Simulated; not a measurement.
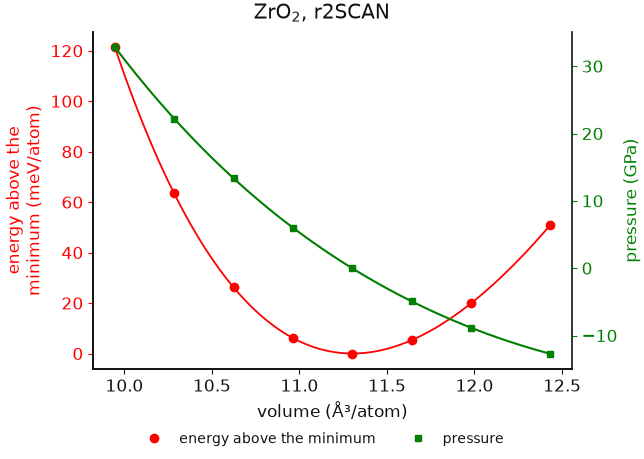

Energy above the minimum and pressure against volume for ZrO₂, space group P4_2/nmc (No. 137).

A third-order Birch–Murnaghan fit gives V0 = 11.30 Å³/atom, B0 = 179 GPa and B′ = 5.8. The energy above the minimum is 121.4 meV/atom at volume 9.946 Å³/atom and 50.8 meV/atom at 12.432 Å³/atom; the lowest computed point is at volume 11.302 Å³/atom (−0.1 meV/atom), and no other minimum shows. The pressure falls from 32.82 GPa at volume 9.946 Å³/atom to −12.71 GPa at 12.432 Å³/atom, and changes sign near 11.30 Å³/atom.

Method: third-order Birch-Murnaghan fit to density functional energies at scaled volumes of the given relaxed cell, shape and atoms relaxed at each volume (as far as symmetry leaves them free); energies count from the fitted minimum; plane waves with PAW datasets, Γ-centred k mesh. Level: r2SCAN, no spin polarisation.

```json
{"setting": "wave cutoff", "value": "500 eV"}
{"setting": "k mesh", "value": "6×6×6"}
{"setting": "occupations", "value": "Gaussian"}
{"setting": "smearing width", "value": "0.02 eV"}
```

Cell as given: a = 3.601 Å, b = 3.601 Å, c = 5.228 Å, α = 90.00°, β = 90.00°, γ = 90.00°; 6 atoms.

Wall times with 6 atoms in the input, where recorded: r2SCAN fixed-volume relaxation (7 runs), 9.2 to 55 s each on 1 to 2 threads; r2SCAN cell relaxation, 13 s on 2 threads. They ran on AMD EPYC 9R45 (Zen 5) or Intel Xeon Platinum 8488C (Sapphire Rapids). Each time covers all that its run computed. The hosts were shared, so the times are rough. The program was a development build.
